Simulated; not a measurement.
SnO$_{2}$

```
CELL_PARAMETERS angstrom
10.80593 0.00000 0.00000
0.00000 10.80593 0.00000
0.00000 0.00000 3.22848
ATOMIC_POSITIONS crystal
Sn 0.16604 0.34942 0.00000
Sn 0.66604 0.84942 0.50000
Sn 0.34942 0.83396 0.00000
Sn 0.84942 0.33396 0.50000
Sn 0.65058 0.16604 0.00000
Sn 0.15058 0.66604 0.50000
Sn 0.33396 0.15058 0.50000
Sn 0.83396 0.65058 0.00000
O 0.45873 0.16048 0.00000
O 0.95873 0.66048 0.50000
O 0.16048 0.54127 0.00000
O 0.66048 0.04127 0.50000
O 0.83952 0.45873 0.00000
O 0.33952 0.95873 0.50000
O 0.04127 0.33952 0.50000
O 0.54127 0.83952 0.00000
O 0.29025 0.34376 0.50000
O 0.79025 0.84376 0.00000
O 0.84376 0.20975 0.00000
O 0.34376 0.70975 0.50000
O 0.20975 0.15624 0.00000
O 0.70975 0.65624 0.50000
O 0.15624 0.79025 0.00000
O 0.65624 0.29025 0.50000
```

Space group I4/m; a structure from a database of computed crystals, not necessarily the ambient phase; started from the database structure prototype, which need not be the ambient phase.

Level of theory: DFT, PBE, plane waves, PAW.

Core electrons are frozen (PAW), and the valence fields are smoothed inside the atomic spheres.

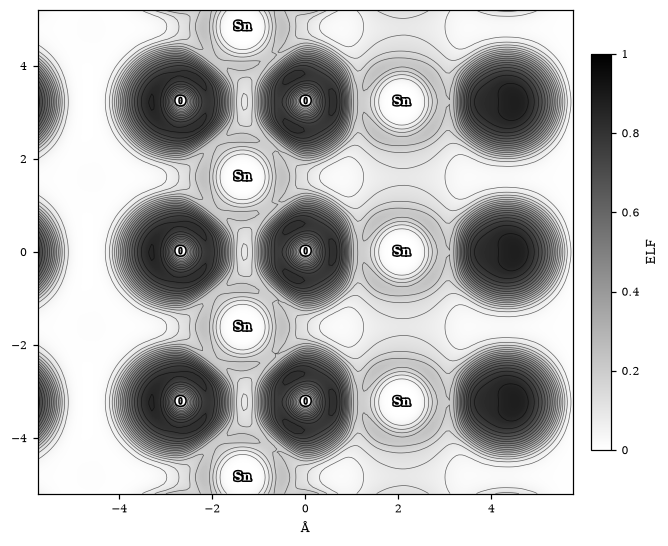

Figure 1. ELF on the (100) plane of the conventional cell.

> Interpret the plot.

The plane passes through Sn and O nuclei.
Atoms just off the plane (O, 0.5 Å away) can leave unmarked features too.
Sn–O (2.10 Å): the ELF peaks at about 0.80 in the valence shell of O, 0.6 Å from its nucleus, and is about 0.25 at the midpoint; no shared electron pair shows on this line.
The ELF also peaks beside O, away from the bonds: lone-pair regions.

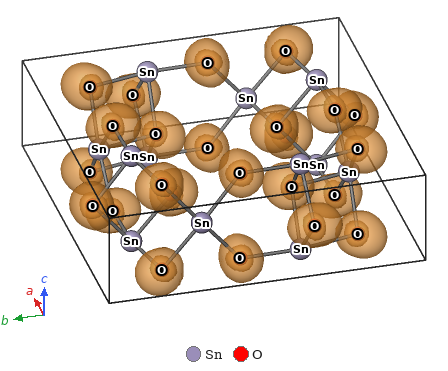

Figure 2. Isosurface of the electron localisation function at 0.75 (orange), seen at an oblique angle. Core shells and regions of very low density are left out. Sticks mark near contacts.

> Identify the bonds, lone pairs and shells in this picture.

The ELF exceeds this value in 16 regions wrapped around O (the valence shell of each), counted in one cell of 24 atoms. Regions shared between cells count once. Along the contacts the grid gives the following. Sn–O (2.07 Å): the ELF peaks at about 0.80 in the valence shell of O, 0.6 Å from its nucleus, and is about 0.25 at the midpoint (no shared electron pair shows on this line). Sn–O (2.14 Å): the ELF peaks at about 0.80 in the valence shell of O, 0.6 Å from its nucleus, and is about 0.25 at the midpoint: no localised pair shows between them.

> Does the calculation make it a metal, or give it a gap?

It is gapped, with a Kohn–Sham gap of 1.7 eV on the k-point mesh (the band edges may lie off the mesh, which would make the gap smaller).

Time and hardware: the PBE relaxation behind this (12 atoms in its input) took 90 s of wall time on one NVIDIA H100 GPU, with 2 threads of AMD EPYC 7R13 (Zen 3). The host was shared with other jobs. The program was a development build.
